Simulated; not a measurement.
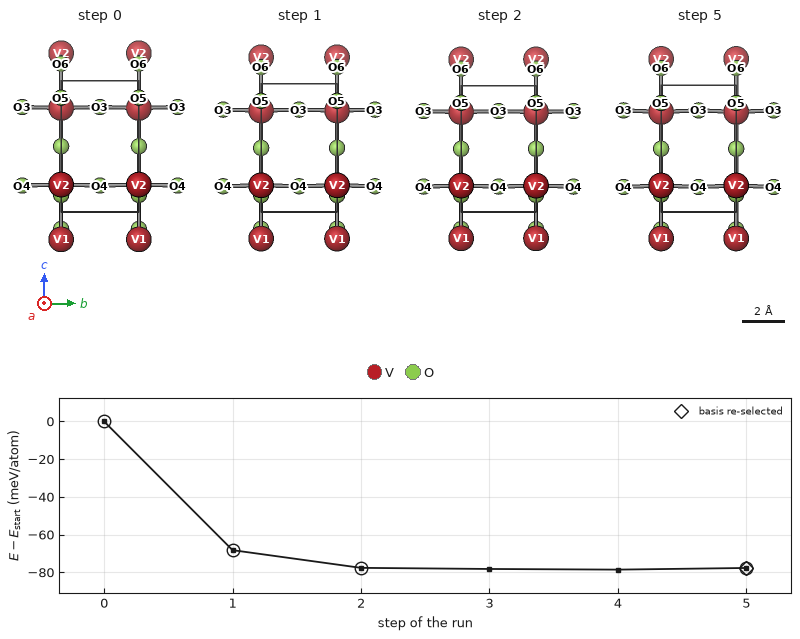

Frames of a relaxation of crystalline V$_{2}$O$_{5}$ (a generated structure, set up in P2/m) (coarse preliminary run), marked on the history of the run. A ball-and-stick model of the cell of the calculation, seen along the a axis.

Case: Ta → V on all its sites, cell and atoms relaxed.

All numbers below come from an electronic-structure code, DFT r2SCAN, scalar-relativistic, plane waves, PAW.

The input:
```yaml
crystal:
  lattice:
    - [3.7137274543, 0.0, -0.0293576894]
    - [0.0, 3.7332186014, 0.0]
    - [-1.8083813323, 0.0, 6.3210284619]
  atoms:
    - { symbol: V, position: [0.645667689, 0.0, 0.7914242674] }
    - { symbol: V, position: [0.354332311, 0.0, 0.2085757326] }
    - { symbol: O, position: [0.6492941263, 0.5, 0.798898134] }
    - { symbol: O, position: [0.3507058737, 0.5, 0.201101866] }
    - { symbol: O, position: [0.1850583582, 0.0, 0.8702266255] }
    - { symbol: O, position: [0.8149416418, 0.0, 0.1297733745] }
    - { symbol: O, position: [0.5, 0.0, 0.5] }
basis:
  ecutwfc: 500
kpoints:
  mp_grid: { grid: [6, 6, 4] }
hamiltonian:
  xc: r2scan
scf:
  occupations: { method: gaussian, width: 0.1 }
output:
  forces: true
  stress: true
  eigenvalues: true
relax:
  adjacent_minimum: "off"
  f_tol: 0.05
  max_steps: 60
  cell: { stress_tol: 0.5 }
```

Command:
```bash
dft run input.yaml --threads 2 --pin off --max-ram 5120MiB --backend cpu --events-out ev --progress --plain --runs-dir out
```

Q: Describe the path.

A: After 4 accepted moves (5 points after the start) the energy has fallen by 77.6 meV per atom. The largest force component goes from 0.36 to 0.01 eV/Å. The pressure goes from −18.45 to −0.01 GPa. The SCF was repeated once at an unchanged geometry on a basis and grid sized afresh for the cell, which shifted the energy by 0.9 meV per atom at most. The largest moves relative to the cell, 0.053 Å, are those of O5 and O6. O6 goes along [1 0 2]. By element the largest moves are O 0.053 Å, V 0.005 Å. Cell: a 3.714 → 3.612 Å (−2.8 %), b 3.733 → 3.604 Å (−3.5 %), c 6.575 → 6.339 Å (−3.6 %), β 106.4° → 106.6°. Volume −9.5 %. Some distances before and after: V1–O7 1.838 → 1.765 Å, V1–O5 1.922 → 1.857 Å, V1–O3 1.867 → 1.804 Å, V1–O6 2.134 → 2.114 Å. Bond angles that change, for instance: O5–V1–O5 150.0° → 153.1°, V1–O5–V1 150.0° → 153.1°. The space group, which depends on the tolerance, stays Cmmm (No. 65). Energy changes below include the shifts from bases selected anew. From step 0 to 1: volume −6.5 %, energy −68.2 meV per atom. From step 1 to 2: O atoms move most (0.02 Å), volume −3.8 %, energy −9.4 meV per atom. From step 2 to 5: O atoms move most (0.02 Å), volume +0.6 %, energy −0.1 meV per atom.

```json
{"step": "0", "E − E(0), meV/atom": "0.00", "largest force component, eV/Å": "0.3593", "pressure, GPa": "-18.45", "volume, Å³/atom": "12.491", "note": ""}
{"step": "1", "E − E(0), meV/atom": "-68.19", "largest force component, eV/Å": "0.2669", "pressure, GPa": "-6.92", "volume, Å³/atom": "11.676", "note": ""}
{"step": "2", "E − E(0), meV/atom": "-77.57", "largest force component, eV/Å": "0.1330", "pressure, GPa": "1.55", "volume, Å³/atom": "11.229", "note": ""}
{"step": "3", "E − E(0), meV/atom": "-78.16", "largest force component, eV/Å": "0.1190", "pressure, GPa": "1.28", "volume, Å³/atom": "11.233", "note": ""}
{"step": "4", "E − E(0), meV/atom": "-78.51", "largest force component, eV/Å": "0.0099", "pressure, GPa": "-0.06", "volume, Å³/atom": "11.299", "note": ""}
{"step": "5", "E − E(0), meV/atom": "-77.63", "largest force component, eV/Å": "0.0101", "pressure, GPa": "-0.01", "volume, Å³/atom": "11.299", "note": "same geometry, new basis"}
```

Cost: a run of the r2SCAN cell relaxation behind this (7 atoms in its input) took 30 s (wall time) on 2 threads of Intel Xeon 6975P-C (Granite Rapids), with a peak memory of 0.72 GiB. The host was shared with other jobs. The program was a development build.
